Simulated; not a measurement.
```xyz
1
Lattice="1.7033 -0.8517 1.7033 1.7033 1.7033 -0.8517 -0.8517 1.7033 1.7033" Properties=species:S:1:pos:R:3 pbc="T T T"
Ti    0.0000    0.0000    0.0000
```

Space group Pm-3m; computed pressure about 4 GPa in this cell; computed without spin polarisation.

All numbers below come from an electronic-structure code, DFT PBEsol, scalar-relativistic, plane waves, PAW.

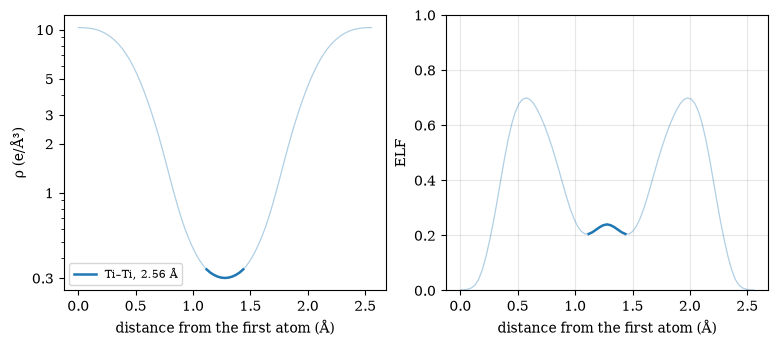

Ti. Valence charge density (pseudo) and ELF along straight lines between neighbouring atoms. Thin, pale parts lie inside the atomic spheres.

In a PAW calculation such maps are meaningful between the atoms, not at the nuclei.

Q: What can be read from the curves?

A: Ti–Ti (2.56 Å): the density is about 0.3 e/Å³ at the midpoint; the ELF is about 0.25 at the midpoint; no localised pair shows between them.

Cost: the PBEsol single point behind this took 21 s of wall time on one thread of Intel Xeon at 2.5 GHz (Skylake/Cascade Lake), with a peak memory of 0.43 GiB. The host was shared with other jobs. The program was a development build.
